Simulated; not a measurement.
SnO: several calculations on one system

**1. Vibrations**

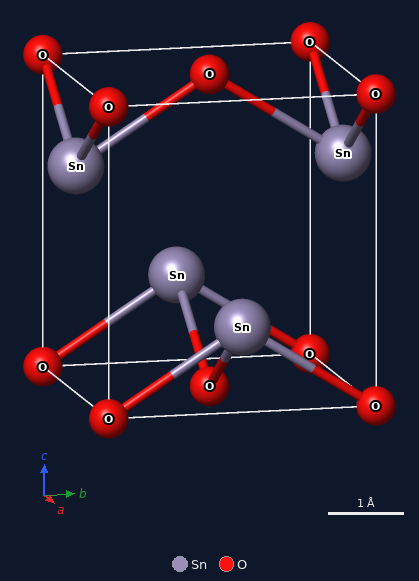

Normal modes of a crystal of SnO relaxed at 11 GPa, at the zone centre. The picture is a ball-and-stick view of the cell of the calculation, seen slightly off an axis.

Method: DFT PBE+D3(BJ), scalar-relativistic, plane waves, PAW.

Input
```yaml
crystal:
  lattice:
    - [3.7029262471, 0.0, 0.0]
    - [0.0, 3.7029262471, 0.0]
    - [0.0, 0.0, 4.2771922208]
  atoms:
    - { symbol: Sn, position: [0.0, 0.5, 0.2731388325] }
    - { symbol: Sn, position: [0.5, 0.0, 0.7268611675] }
    - { symbol: O, position: [0.0, 0.0, 0.0] }
    - { symbol: O, position: [0.5, 0.5, 0.0] }
basis:
  ecutwfc: 420
kpoints:
  mp_grid: { grid: [12, 12, 10] }
hamiltonian:
  xc: pbe
  dispersion: d3bj
scf:
  occupations: { method: fermi_dirac, width: 0.15 }
output:
  eigenvalues: true
phonons:
  method: dfpt
  eigenvectors: true
```

Launched with:
```bash
dft run input.yaml --threads 1 --pin off --max-ram 3072MiB --backend cpu --events-out ev --progress --plain --runs-dir out
```

The frequencies depend somewhat on the k-mesh and the smearing.

Give the spectrum at this point.

The calculation's cell holds 4 atoms, so there are 9 optical modes, in 6 levels. The optical modes span 2E_g + A₁g + E_u + A₂u + B₁g. No level is unstable.

| level | symmetry | frequency (cm⁻¹) | activity |
| --- | --- | --- | --- |
| 1 | E_g | 136 | Raman-active |
| 2 | A₁g | 227 | Raman-active |
| 3 | E_u | 311 | infrared-active |
| 4 | A₂u | 372 | infrared-active |
| 5 | B₁g | 384 | Raman-active |
| 6 | E_g | 524 | Raman-active |

In this calculation the crystal has no gap, so free carriers would screen its infrared response.

The displacement patterns (one member of each degenerate set):

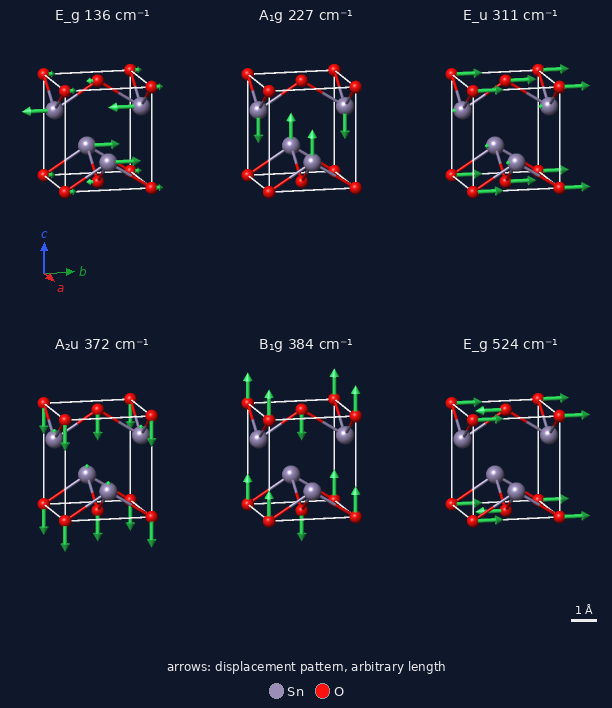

**2. One mode**

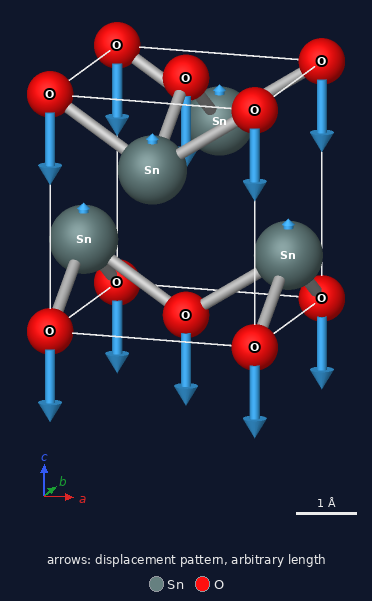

One vibrational mode of solid SnO relaxed at 22 GPa at the zone centre. The blue arrows are the displacements of the atoms (eigenvector over the root of the mass), of arbitrary overall length and sign. A ball-and-stick model of the cell of the calculation, seen slightly off an axis.

Level of theory: DFT PBE+D3(BJ), scalar-relativistic, plane waves, PAW.

Input file:
```yaml
crystal:
  lattice:
    - [3.6198317866, 0.0, 0.0]
    - [0.0, 3.6198317866, 0.0]
    - [0.0, 0.0, 4.1037852818]
  atoms:
    - { symbol: Sn, position: [0.0, 0.5, 0.2852932359] }
    - { symbol: Sn, position: [0.5, 0.0, 0.7147067641] }
    - { symbol: O, position: [0.0, 0.0, 0.0] }
    - { symbol: O, position: [0.5, 0.5, 0.0] }
basis:
  ecutwfc: 420
kpoints:
  mp_grid: { grid: [12, 12, 10] }
hamiltonian:
  xc: pbe
  dispersion: d3bj
scf:
  occupations: { method: fermi_dirac, width: 0.15 }
output:
  eigenvalues: true
phonons:
  method: dfpt
  eigenvectors: true
```

Run as
```bash
dft run input.yaml --threads 1 --pin off --max-ram 3072MiB --backend cpu --events-out ev --progress --plain --runs-dir out
```

The frequencies depend somewhat on the k-mesh and the smearing.

### Give the symmetry, activity and frequency of this mode.

This is the A₂u mode at 399 cm⁻¹, optical level 4 of 6, counted from below, infrared-active by symmetry. The O sublattice moves against the Sn sublattice, along c; the kinetic energy is shared as O 88 %, Sn 12 %. In this calculation the crystal has no gap, so free carriers would screen its infrared response.

**3. One mode**

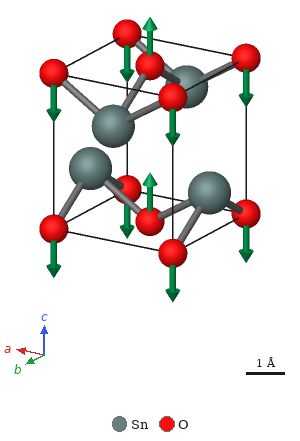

One vibrational mode of solid SnO relaxed at 5 GPa at the zone centre. The green arrows give the relative displacements of the atoms. The picture is a ball-and-stick view of the cell of the calculation, seen from a free direction.

Method: DFT PBE+D3(BJ), scalar-relativistic, plane waves, PAW. Set-up: plane-wave cutoff 420 eV; k-point mesh 12 × 12 × 10; occupations fermi dirac; smearing width 0.15 eV; target pressure 5 GPa; no spin polarisation.

The frequencies depend somewhat on the k-mesh and the smearing.

### Describe the mode and give its frequency.

This is the B₁g mode at 362 cm⁻¹, optical level 5 of 6, counted from below, Raman-active by symmetry. The Sn atoms stay at rest; all motion is along c; atoms of one kind move against one another, with no net shift of their sublattice.

Timing: 3 timed runs behind this (PBE+D3(BJ) phonon) took 3.4 to 3.9 min of wall time each, on one thread of Arm Neoverse V1. The hosts were shared with other jobs. The program was a development build.
